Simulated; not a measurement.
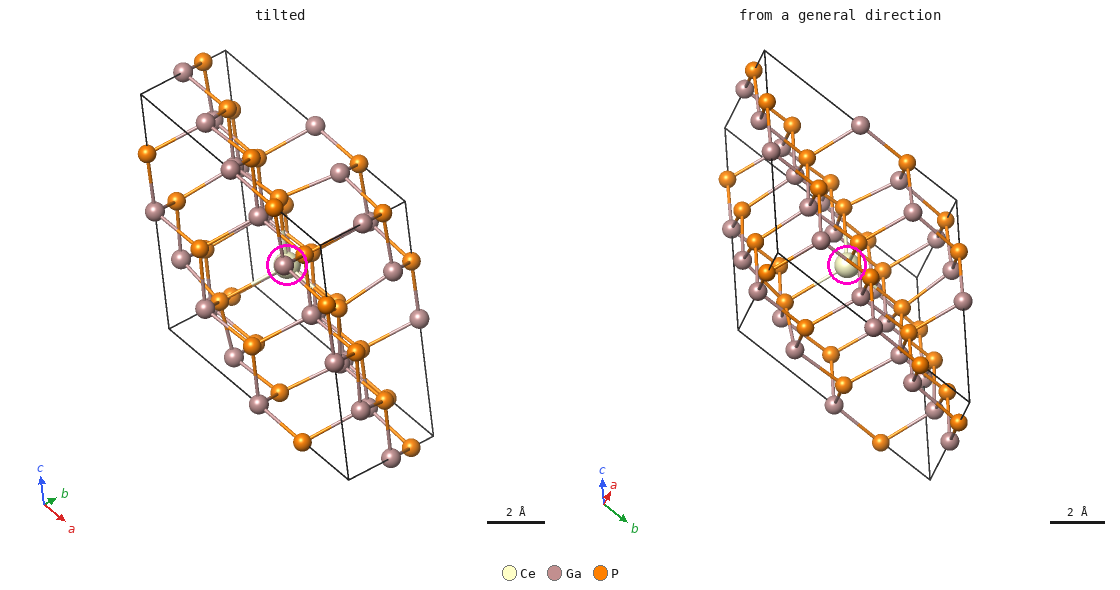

Ball-and-stick drawing of the structure, looking slightly off an axis and from a general direction. Lines trace the edges of the supercell. The host is GaP, in a cell of 32 sites, and the cell carries a charge of -1. A ring marks the defect's site.

Question: What kind of defect was put in?

Answer: Cerium on a gallium site (a substitutional impurity). It is bonded to four P in a tetrahedral arrangement at about 2.7 Å.

The atoms were relaxed in the host's cell with DFT PBE+U, scalar-relativistic, plane waves, PAW.

The PBE+U relaxation behind this (32 atoms in its input) took 81 s of wall time on 8 threads of Arm Neoverse V1, with a peak memory of 2.6 GiB. The machine was shared, and the program was a development build.
